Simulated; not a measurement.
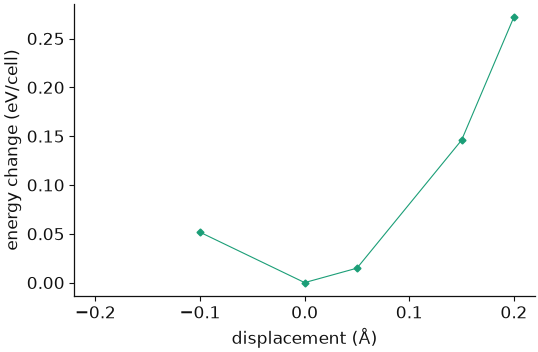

The picture above shows the energy change against displacement for GaP, space group F-43m (No. 216).

Structure:
```yaml
crystal:
  lattice:
    - [5.50507, 0.00000, 0.00000]
    - [0.00000, -5.50507, 0.00000]
    - [0.00000, 0.00000, -5.50507]
  atoms:
    - { symbol: Ga, position: [0.00000, 0.00000, 0.00000] }
    - { symbol: Ga, position: [0.50000, 0.50000, 0.00000] }
    - { symbol: Ga, position: [0.50000, 0.00000, 0.50000] }
    - { symbol: Ga, position: [0.00000, 0.50000, 0.50000] }
    - { symbol: P, position: [0.75000, 0.75000, 0.75000] }
    - { symbol: P, position: [0.25000, 0.25000, 0.75000] }
    - { symbol: P, position: [0.25000, 0.75000, 0.25000] }
    - { symbol: P, position: [0.75000, 0.25000, 0.25000] }
```

How it was computed, with an electronic-structure code: one atom of a crystal moved along a line, all else fixed, by plane-wave density functional theory with PAW datasets, free energies less that of the undisturbed cell; scalar-relativistic. Level: PBE, no spin polarisation.

```json
{"setting": "wave cutoff", "value": "420 eV"}
{"setting": "k mesh", "value": "6×6×6"}
{"setting": "occupations", "value": "Gaussian"}
{"setting": "smearing width", "value": "0.05 eV"}
{"setting": "k shift", "value": "(0, 0, 0) (mesh steps)"}
{"setting": "start", "value": "relaxed"}
{"setting": "moved atom", "value": "5"}
{"setting": "direction", "value": "(0.5774, -0.5774, -0.5774) (Cartesian unit vector)"}
```

The points at displacement −0.20 Å and −0.15 Å are left out of the plot. What values does the calculation give there?

| displacement (Å) | energy change (eV/cell) |
| --- | --- |
| −0.20 | 0.1885 |
| −0.15 | 0.1110 |

Run times: 7 of the runs behind this (PBE single point; inputs of 8 atoms) took 17 to 40 s of wall time each (median 33 s), on one thread of Intel Xeon Platinum 8259CL (Skylake/Cascade Lake). Launch command: `dft run input.yaml --threads 1 --pin off --max-ram 2560MiB --backend cpu --events-out ev --progress --plain --runs-dir out`. The hosts were shared, and the program was a development build.
